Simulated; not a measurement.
System: AlNi (space group Pm-3m).

How it was computed, with an electronic-structure code: plane-wave DFT, collinear spins; energies at scaled volumes of the given cell, shape and fractions fixed, counted from the fit's minimum, third-order Birch-Murnaghan fit. All runs: collinear spin.

- k mesh: 9×9×9
- occupations: Fermi–Dirac
- smearing width: 0.05 eV
- potentials: built-in PAW

Settings that differ: r2SCAN: density cutoff 2000 eV, wave cutoff 500 eV; LDA: density cutoff 1680 eV, wave cutoff 420 eV; PBE: density cutoff 1680 eV, wave cutoff 420 eV.

What does the calculation give for the pressure against volume, with one curve for each functional? The cases: r2SCAN; LDA; PBE.

The fitted equilibrium volumes, smallest first, are LDA 11.356, r2SCAN 11.730, PBE 12.100 Å³/atom. The fitted bulk moduli, smallest first, are PBE 159.8, r2SCAN 177.1, LDA 186.8 GPa. For r2SCAN, the pressure falls from 8.31 GPa at volume 11.24 Å³/atom to −11.60 GPa at 12.67 Å³/atom, and changes sign near 11.73 Å³/atom. For LDA, the pressure falls from 1.98 GPa at volume 11.24 Å³/atom to −16.11 GPa at 12.67 Å³/atom, and changes sign near 11.36 Å³/atom.

r2SCAN:
```tsv
volume (Å³/atom)	pressure (GPa)
11.24	8.31
11.48	4.03
11.72	0.20
11.96	-3.25
12.20	-6.34
12.43	-9.11
12.67	-11.60
```

LDA:
```tsv
volume (Å³/atom)	pressure (GPa)
11.24	1.98
11.48	-1.95
11.72	-5.46
11.96	-8.59
12.20	-11.39
12.43	-13.88
12.67	-16.11
```

PBE:
```tsv
volume (Å³/atom)	pressure (GPa)
11.24	13.85
11.48	9.45
11.72	5.50
11.96	1.95
12.20	-1.24
12.43	-4.11
12.67	-6.69
```

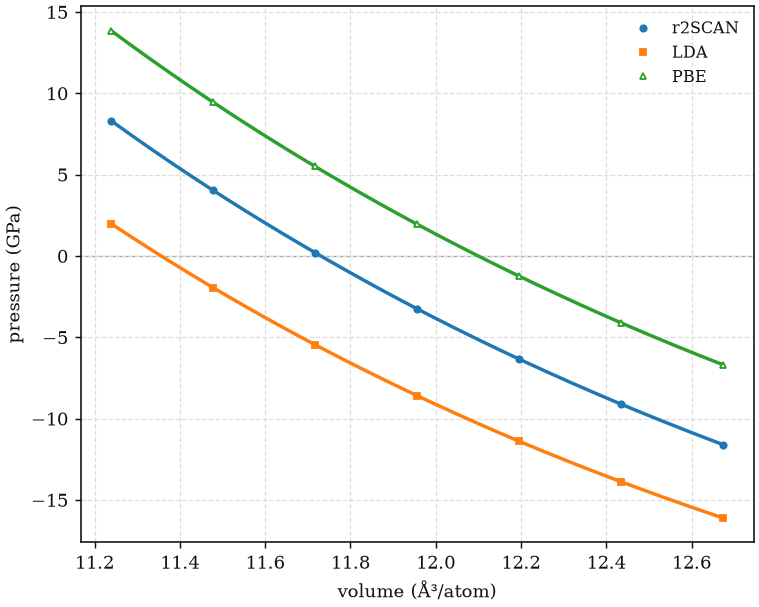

Keep in mind: state may lie high (r2SCAN).

Wall times with 2 atoms in the input: LDA single point (7 runs), 0.79 to 1.3 s each; PBE single point (7 runs), 1.1 to 1.5 s each; r2SCAN single point (7 runs), 3.6 to 4.3 s each; LDA equation of state, 7 s; PBE equation of state, 8.6 s; r2SCAN equation of state, 27 s. They ran on 2 threads of Intel Xeon Platinum 8559C (Emerald Rapids). Each time covers all that its run computed. The hosts were shared with other jobs. The program was a development build.
